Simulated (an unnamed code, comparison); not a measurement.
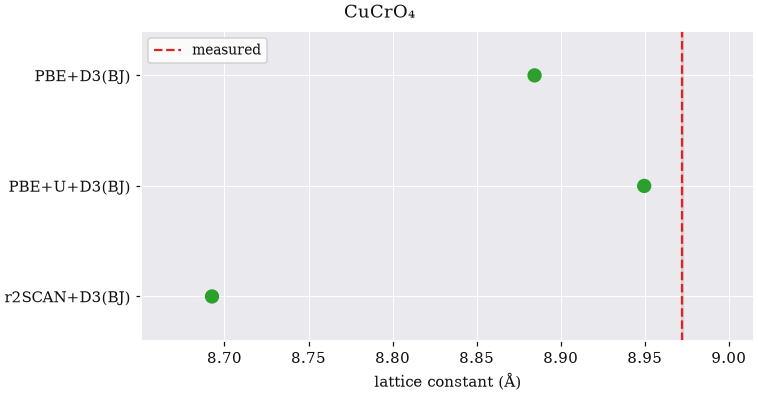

Computed with the unnamed code: density functional and related methods for the ideal system with static nuclei, beside a published experiment.

```
                setting  value
measurement temperature  300 K
```

Caption: Lattice constant b (Cmcm, standard setting) by several levels of theory beside the measured value for CuCrO₄, space group Cmcm (No. 63).

The measurement: x-ray powder diffraction, Rietveld; polycrystalline, from solution, annealed at 150 C in air.

Settings: PBE+D3(BJ): 420 eV, k mesh 6×6×4, own relaxed cell; PBE+U+D3(BJ): 420 eV, k mesh 4×4×4, own relaxed cell; r2SCAN+D3(BJ): 500 eV, k mesh 6×6×4, own relaxed cell.

Levels marked +U use U_eff: Cu 4 eV.

The measured value is 8.9723 ± 0.0008 Å. Nearest: PBE+U+D3(BJ). From nearest to farthest: PBE+U+D3(BJ) 8.950 (−0.3 %); PBE+D3(BJ) 8.884 (−1.0 %); r2SCAN+D3(BJ) 8.693 (−3.1 %) (values in Å). All levels lie below the measurement.

Caveats: about the measurement and the calculation: same axis in the same Cmcm setting; measured at 300 K, computed for static nuclei.

Notes kept with the whole set of runs made for this paper; some concern runs or levels that aren't shown here:
- Runs in an order other than the parallel one start from the cell relaxed with parallel moments.
- Several PBE+D3(BJ) runs start on purpose from the saved state of the run before and warn of a different spin seed; their moments stay within 0.005 μB of the ground state's.
- Several PBE+U+D3(BJ) runs start on purpose from the saved state of the run before and warn of a different spin seed; their moments stay within 0.005 μB of the ground state's.
- Several r2SCAN+D3(BJ) runs start on purpose from the saved state of the run before and warn of a different spin seed; their moments stay within 0.005 μB of the ground state's.
- Under +U the open shells can settle in a state that is not the lowest; the run searched for lower states on a coarse mesh only.
- the start cell is a database cell that was itself relaxed by computation, not a measured one; it is no yardstick for the cells computed here.

Wall times with 12 atoms in the input, where recorded: PBE+U+D3(BJ) cell relaxation, 44 s on 8 threads of Intel Xeon at 2.1 GHz (Emerald Rapids); r2SCAN+D3(BJ) cell relaxation, 62 s on 8 threads of Arm Neoverse V1; PBE+D3(BJ) cell relaxation, 3 min on 4 threads of Arm Neoverse V1. Launch command of the longest: `dft run input.yaml --threads 4 --pin off --max-ram 10240MiB --backend cpu --events-out ev --progress --plain --runs-dir out`. This isn't a like-for-like benchmark. The hosts were shared with other jobs. The unnamed code was a development build.
